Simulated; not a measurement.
Input file:

```
crystal:
  lattice:
    - [8.0103882437, 0.0, 0.0]
    - [-4.0051941218, 6.9371997132, 0.0]
    - [0.0, 0.0, 24.589584133]
  atoms:
    - { symbol: As, position: [0.5, 0.0, 0.3253410044] }
    - { symbol: As, position: [0.5, 0.5, 0.3253410044] }
    - { symbol: As, position: [0.0, 0.0, 0.3253410044] }
    - { symbol: As, position: [0.0, 0.5, 0.3253410044] }
    - { symbol: Al, position: [0.1666666667, 0.8333333333, 0.3585890993] }
    - { symbol: Al, position: [0.1666666667, 0.3333333333, 0.3585890993] }
    - { symbol: Al, position: [0.6666666667, 0.8333333333, 0.3585890993] }
    - { symbol: Al, position: [0.6666666667, 0.3333333333, 0.3585890993] }
    - { symbol: As, position: [0.6666666667, 0.8333333333, 0.4666169596] }
    - { symbol: As, position: [0.6666666667, 0.3333333333, 0.4666169596] }
    - { symbol: As, position: [0.1666666667, 0.8333333333, 0.4666169596] }
    - { symbol: As, position: [0.1666666667, 0.3333333333, 0.4666169596] }
    - { symbol: Al, position: [0.3333333333, 0.6666666667, 0.4894938319] }
    - { symbol: Al, position: [0.3333333333, 0.1666666667, 0.4894938319] }
    - { symbol: Al, position: [0.8333333333, 0.6666666667, 0.4894938319] }
    - { symbol: Al, position: [0.8333333333, 0.1666666667, 0.4894938319] }
    - { symbol: C, position: [0.0, 0.0, 0.6607858707] }
    - { symbol: I, position: [0.0, 0.0, 0.574082493] }
    - { symbol: H, position: [-0.0088383978, 0.1259335154, 0.6758247586] }
    - { symbol: H, position: [-0.1259299587, -0.1347775985, 0.6758247586] }
    - { symbol: H, position: [0.1347683566, 0.0088440831, 0.6758247586] }
basis:
  ecutwfc: 420
kpoints:
  mp_grid: { grid: [2, 2, 1] }
hamiltonian:
  xc: pbe
  dispersion: d3bj
scf:
  occupations: { method: gaussian, width: 0.05 }
output:
  forces: true
  eigenvalues: true
  write_density: true
  write_potential: true
  elf: true
  volumetric_format: npy
relax:
  adjacent_minimum: "off"
  f_tol: 0.04
  max_steps: 100
  constraints: [{ sites: [0, 1, 2, 3, 4, 5, 6, 7] }]
efield:
  axis: 3
  dipole_correction: true
  ramp_width: 0.04
```

Command:

```sh
dft run input.yaml --threads 4 --pin off --max-ram 10240MiB --backend cpu --events-out ev --progress --plain --runs-dir out
```

The fields are those of the run's last geometry, not of the input's.

Computed with DFT PBE+D3(BJ), scalar-relativistic, plane waves, PAW.

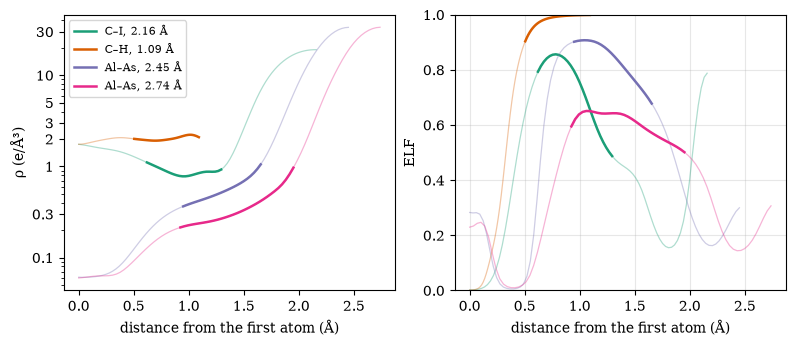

Al8As8H3CI (slab). Valence electron density and electron localisation function along straight lines between neighbouring atoms. Thin, pale parts lie inside the atomic spheres.

The density is the valence pseudo-density of a PAW calculation; it isn't the true density close to the nuclei.

### Compare the contacts.

C–I (2.16 Å): ρ is about 0.84 e/Å³ halfway; the ELF peaks at about 0.85 between the atoms; a shared electron pair.
C–H (1.09 Å): ρ at the midpoint is about 2 e/Å³; the ELF climbs to about 1 towards the hydrogen, as it does in any bond to H: an ordinary covalent bond to hydrogen.
Al–As (2.45 Å): the density is about 0.48 e/Å³ at the midpoint; the ELF peaks at about 0.90 between the atoms; a covalent bond.
Al–As (2.74 Å): ρ is about 0.29 e/Å³ halfway; the ELF peaks at about 0.65 between the atoms.

Cost: the PBE+D3(BJ) relaxation behind this (21 atoms in its input) took 3 min of wall time on 4 threads of Arm Neoverse V1, with a peak memory of 1.9 GiB. The host was shared, so the time is rough. The program was a development build.
